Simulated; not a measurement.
**Single-point calculation, with input and output: WN₂**

WN₂ (P6₃/mmc, 6 atoms in the cell), computed with DFT, PBE, plane waves, PAW, Ueff = 20 eV on W d, no spin polarisation.

The structure derives from a Materials Project entry. Some settings of this run were made unusual or wrong on purpose. Figures and captions count atoms from 1; the log counts them from 0 in places.

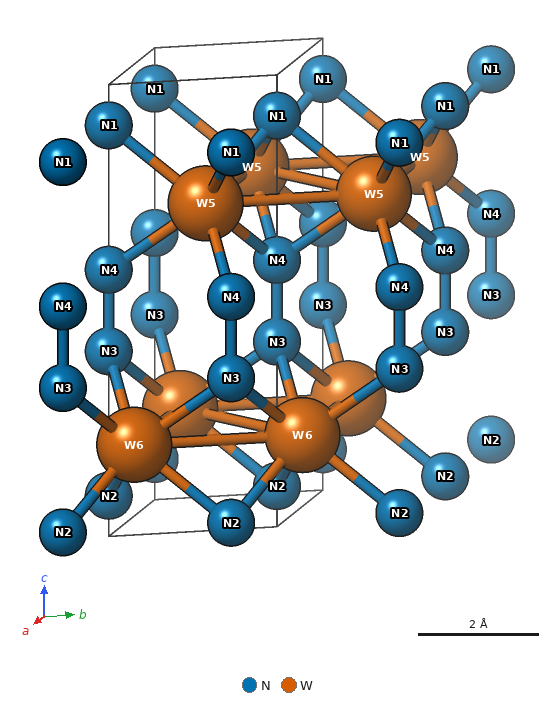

**Figure 1.** The structure (ball-and-stick view of the cell of the calculation, repeated 2 × 2 × 1, seen slightly off an axis; atoms are numbered from 1 in the order of the input). An atom can appear more than once, as a periodic image.

### What the run reported

```tsv
quantity	value
outcome	converged
space group (tolerance 0.01 Å)	P6₃/mmc (194)
electrons treated	48
free energy	−22266.0712 eV
Fermi energy	18.876 eV
pressure	45.22 GPa
largest force (length of the vector)	0.154 eV/Å
hardware	4 threads of Arm Neoverse V1, 24 GiB of memory available, shared host
wall time	2.5 s (CPU time 9.1 s)
peak memory	0.42 GiB
```

### Diagnosis

A setting was made wrong on purpose: an enormous or negative U (`hamiltonian.hubbard`). Such a U drives the occupations to unphysical values. The run converged all the same; its numbers are those of the faulty input and shouldn't be used.

### Input file
```yaml
crystal:
  lattice:
    - [2.920154732031, 0.0, 0.0]
    - [-1.460077366015, 2.52892818092, 0.0]
    - [0.0, 0.0, 7.774174135429]
  atoms:
    - { symbol: "N", position: [5.566283548574e-33, 1.089826030962e-32, 0.9097871665627] }
    - { symbol: "N", position: [-5.164701488325e-33, -1.091516994547e-32, 0.09021283343732] }
    - { symbol: "N", position: [-4.81324130703e-33, -1.091516994547e-32, 0.4097871665627] }
    - { symbol: "N", position: [5.417738997559e-33, 1.130409157018e-32, 0.5902128334373] }
    - { symbol: W, position: [0.3333333333333, 0.6666666666667, 0.75] }
    - { symbol: W, position: [0.6666666666667, 0.3333333333333, 0.25] }
basis:
  ecutwfc: 420
  ecutrho_ratio: 4
kpoints:
  mp_grid: { grid: [10, 10, 4] }
hamiltonian:
  xc: pbe
  hubbard: { sites: [{ species: W, l: d, u_eff: 20.0 }] }
scf:
  occupations: { method: gaussian, width: 0.05 }
  max_iter: 50
output:
  forces: true
  stress: true
```

Launched with:
```bash
dft run input.yaml --threads 4 --pin off --max-ram 8192MiB --backend cpu --events-out ev --progress --plain --runs-dir out
```

### Log
```
N: projections on atomic orbitals take those of the free atom [He] 2s2 2p3, of charge +0.00 (hamiltonian.pseudopotentials.projection_atoms); the dataset's partial waves leave at most 9.3e-9 of an orbital's norm unspanned inside its sphere
W: projections on atomic orbitals take those of the free atom [Kr 4d10 4f14] 5s2 5p6 5d4 6s2, of charge +0.00 (hamiltonian.pseudopotentials.projection_atoms); the dataset's partial waves leave at most 6.5e-5 of an orbital's norm unspanned inside its sphere
Engine: dft, aarch64-unknown-linux-gnu
Pseudopotentials: kind: paw
Pseudopotential: N, paw, valence charge 5, recommended cutoff 420 eV (normal), N.paw
Pseudopotential: W, paw, valence charge 14, recommended cutoff 420 eV (normal), W.paw
Functional definition: PBE
  parameter kappa = 0.804
  parameter beta = 0.06672455060314922
  exchange = pbe_x(kappa = kappa, mu = beta*pi^2/3)
  correlation = pbe_c(beta = beta)
Crystal: 6 atoms, lattice volume = 57.411 Å³
Basis set: ecut = 420 eV, 1117 PW (Γ), exchange–correlation on 40×40×108 points (8 copies of the dense FFT grid, shifted against one another)
Bands: 30, of which v1, the nominal top of the filled ones, is band 24 counted from 1 (23 counted from 0)
Symmetry: 24 space group operations
Space group: P63/mmc (ITA 194), of the structure as read, at distance tolerance 3.9e-5 Å
k-points: 42 of 400
Non-local potential: N, projectors of the file, l = 0: 2, l = 1: 2, l = 2: 1
Non-local potential: W, projectors of the file, l = 0: 3, l = 1: 2, l = 2: 2, l = 3: 1
PAW form: soft (Blöchl's): semilocal exchange-correlation on the pseudo side does not see the compensation charge
PAW one-centre angular grid: N, 110 points (default); XC on 64 Gauss nodes
PAW one-centre angular grid: W, 590 points (default); XC on 64 Gauss nodes
Initial density: superposition of atomic densities (chi_scale 0.1, normalization cell, long waves of neutral atoms under a Hubbard term (reshape's long-wave potential 0.00 eV rms, cloud 2.33 Å wide))
Initial wavefunctions: pseudopotential atomic-orbital guess
Functional: x = pbe(κ = 0.804, μ = 0.2195149727645171), c = pbe(β = 0.06672455060314922)
SCF iter   1: F=—  HF=-22260.516826 eV  |F-HF|=—  |Δ(HF+E_count)|=         —  Δρ=1.49e-1  dr2=1.15e1  ethr=3.10e-3  ⟨swp⟩=6.0  Hψ=5563  notcnv=0
preconditioner: auto → Resta (q_TF=auto, 2.648 Å⁻¹)  ε∞=5.9  [insulator: Δε(μ)=1.205 eV  Ē_g=12.487 eV  σ=0.050 eV  W_gap=1.00  n_scr=24 (ndim 8)  ℏωp=27.7 eV  f_vac=0.000  D(μ)=0.00/eV (n_scr^D=0)  ε∞_Penn≈5.9]
SCF iter   2: F=—  HF=-22258.734302 eV  |F-HF|=—  |Δ(HF+E_count)|=    1.78e0  Δρ=5.37e-2  dr2=9.15e-1  ethr=3.10e-3  ⟨swp⟩=3.1  Hψ=2682  notcnv=0  defer=73
SCF iter   3: F=—  HF=-22260.511578 eV  |F-HF|=—  |Δ(HF+E_count)|=    1.78e0  Δρ=3.99e-2  dr2=4.98e-1  ethr=1.91e-3  ⟨swp⟩=2.1  Hψ=1818  notcnv=0  defer=79
SCF iter   4: F=—  HF=-22263.576969 eV  |F-HF|=—  |Δ(HF+E_count)|=    3.07e0  Δρ=3.44e-2  dr2=3.64e-1  ethr=1.04e-3  ⟨swp⟩=2.2  Hψ=2096  notcnv=0  defer=78
SCF iter   5: F=—  HF=-22265.462036 eV  |F-HF|=—  |Δ(HF+E_count)|=    1.89e0  Δρ=2.26e-2  dr2=1.66e-1  ethr=7.58e-4  ⟨swp⟩=3.1  Hψ=2741  notcnv=0  defer=76
SCF iter   6: F=—  HF=-22266.033260 eV  |F-HF|=—  |Δ(HF+E_count)|=   5.71e-1  Δρ=1.87e-2  dr2=8.67e-2  ethr=3.45e-4  ⟨swp⟩=4.1  Hψ=3144  notcnv=0  defer=74
SCF iter   7: F=—  HF=-22266.043843 eV  |F-HF|=—  |Δ(HF+E_count)|=   1.06e-2  Δρ=5.98e-3  dr2=1.59e-2  ethr=1.81e-4  ⟨swp⟩=2.8  Hψ=2295  notcnv=0  defer=74
SCF iter   8: F=—  HF=-22266.061238 eV  |F-HF|=—  |Δ(HF+E_count)|=   1.74e-2  Δρ=2.42e-3  dr2=1.87e-3  ethr=3.31e-5  ⟨swp⟩=3.3  Hψ=2721  notcnv=0  defer=72
SCF iter   9: F=—  HF=-22266.069530 eV  |F-HF|=—  |Δ(HF+E_count)|=   8.29e-3  Δρ=9.30e-4  dr2=3.35e-4  ethr=3.90e-6  ⟨swp⟩=2.5  Hψ=2425  notcnv=0  defer=72
SCF iter  10: F=—  HF=-22266.070944 eV  |F-HF|=—  |Δ(HF+E_count)|=   1.41e-3  Δρ=3.45e-4  dr2=4.86e-5  ethr=6.97e-7  ⟨swp⟩=2.5  Hψ=2300  notcnv=0  defer=72
SCF iter  11: F=—  HF=-22266.071176 eV  |F-HF|=—  |Δ(HF+E_count)|=   2.31e-4  Δρ=6.27e-5  dr2=1.60e-6  ethr=1.01e-7  ⟨swp⟩=2.7  Hψ=2442  notcnv=0  defer=72
SCF iter  12: F=-22266.071183 eV  HF=-22266.071183 eV  |F-HF|=3.75e-10  |Δ(HF+E_count)|=   7.90e-6  Δρ=3.47e-6  dr2=8.78e-9  ethr=2.08e-10  ⟨swp⟩=4.2  Hψ=6147  notcnv=0
SCF 1 converged in 12 iterations: F = -22266.071183 eV  dr2 = 8.78e-9
  greatest PAW one-centre occupation: 0.999 electrons in one spin orbital (limit 2), on the W atom at site 5 (counted from 0), in its partial waves of l = 0
```

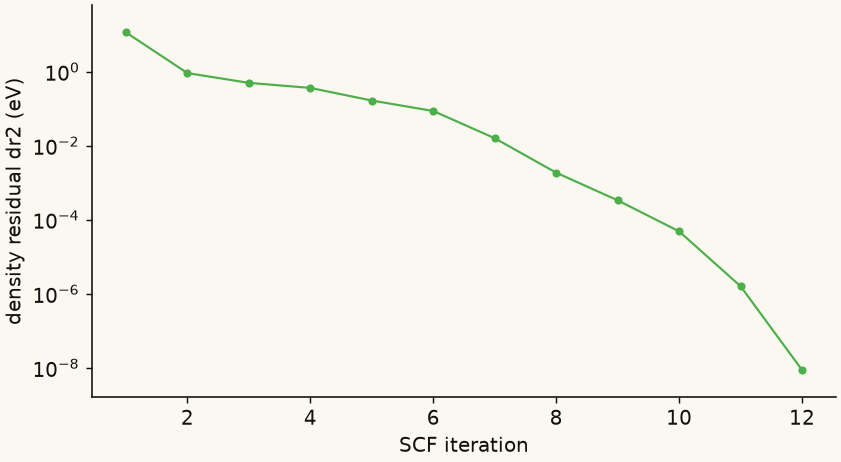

**Figure 2.** Convergence of the self-consistent field: density residual dr2 against the SCF iteration. The residual falls at every step.

```
SCF converged after 12 iterations
Free energy (F): -22266.071183 eV
Harris-Foulkes:  -22266.071183 eV  (|F-HF|=3.75e-10)
Internal energy: -22266.071183 eV  (E = F + TS)
E sigma→0 (E₀):  -22266.071183 eV
Fermi energy:    18.875767 eV
--- Per-component energies (eV) ---
  E_band       = -185.974642
  E_kinetic    = 1442.335931
  E_local      = -2113.776432  (includes V_loc(G=0)·N_el)
  E_nonlocal   = 182.309953
  E_hartree    = 715.910008
  E_xc         = -776.203613
  E_vxc        = -785.654875  (∫ρ·V_xc dr)
  E_hubbard    = 32.079728  (on-site DFT+U / exact-exchange correction)
  E_vhub       = -16.217816  (the Hubbard potential's part of the band-sum identity)
  E_paw        = -17634.788331  (= ΣΔE_a)
  E_vpaw       = -326.792225  (= ΣTr[D̂ρ^β])
  E_aug_tail   = 0.000313  (compensation charges beyond the density's cutoff)
  E_ewald      = -4113.938741
  E_smearing   = -0.000000  (= −TS)
  E_closure    = 0.000000  (closes the sum)
  Σ components = -22266.071183   (vs F -22266.071183, Δ=0.00e0)
--- Forces (eV/Å), atoms counted from 1 ---
  atom   1  N      0.00000000     0.00000000    -0.15376564
  atom   2  N     -0.00000000    -0.00000000     0.15376564
  atom   3  N     -0.00000000    -0.00000000    -0.15376564
  atom   4  N      0.00000000     0.00000000     0.15376564
  atom   5  W      0.00000000     0.00000000     0.00000000
  atom   6  W     -0.00000000    -0.00000000     0.00000000
  max |Σ_I F_I| component: 3.01e-17 eV/Å
--- Stress (GPa, compression-positive) ---
       73.708886      -0.000000       0.000000
       -0.000000      73.708886       0.000000
        0.000000       0.000000     -11.764035
  P = ⅓ Tr σ = 45.2179 GPa (452.179 kbar)
Occupation matrices written to [file]
```
